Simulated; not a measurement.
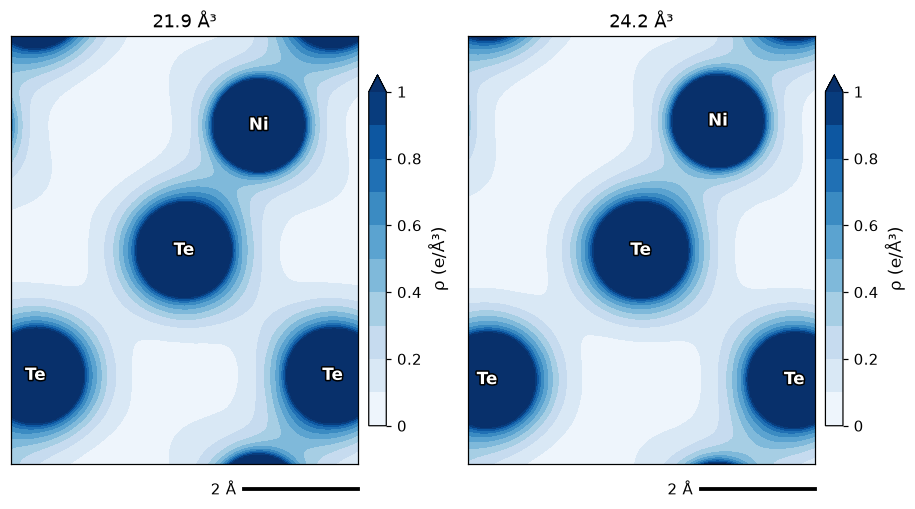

NiTe$_{2}$. The valence electron density of cells scaled evenly to different volumes (given per atom above each panel), on the (110) plane of each (indices in the axes of the cell below), at one length scale and on one colour scale.

The program warned that a starting moment wasn't kept; spin-polarised, but the moments vanished.

These are results of an electronic-structure code, Kohn-Sham DFT of a periodic cell, PBEsol, built-in PAW, not measurements.

Core electrons are frozen (PAW), and the valence fields are smoothed inside the atomic spheres.

The largest cell:

```yaml
crystal:
  lattice:
    - [3.93673, 0.00000, 0.00000]
    - [-1.96836, 3.40930, 0.00000]
    - [0.00000, 0.00000, 5.40089]
  atoms:
    - { symbol: Te, position: [0.66667, 0.33333, 0.75000] }
    - { symbol: Te, position: [0.33333, 0.66667, 0.25000] }
    - { symbol: Ni, position: [0.00000, 0.00000, 0.00000] }
```

| volume (Å³/atom) | Ni–Te contact in the plane (Å) | ρ at its midpoint (e/Å³) | pressure (GPa) | 
| --- | --- | --- | --- |
| 21.88 | 2.558 | 0.454 | 0.3 | 
| 22.79 | 2.593 | ? | ? | 
| 24.16 | 2.644 | 0.398 | −7.0 | 

What values belong in the row with question marks?

Answer. Over the known rows ln ρ falls by 1.53 per Å of Ni–Te distance (the line through the two), which gives 0.430 e/Å³ at 2.593 Å; the calculation gives 0.430 e/Å³. For the pressure, a straight line in volume between the neighbouring rows gives −2.6 GPa; the calculation gives −3.1, lower because pressure rises ever faster on compression.

Cost: 3 timed runs behind this (PBEsol single point; inputs of 3 atoms) took 5.5 to 6.1 s of wall time each, on 2 threads of Intel Xeon Platinum 8488C (Sapphire Rapids). Launch command: `dft run input.yaml --threads 2 --pin off --max-ram 5632MiB --backend cpu --events-out ev --progress --plain --runs-dir out`. The hosts were shared, and the program was a development build.
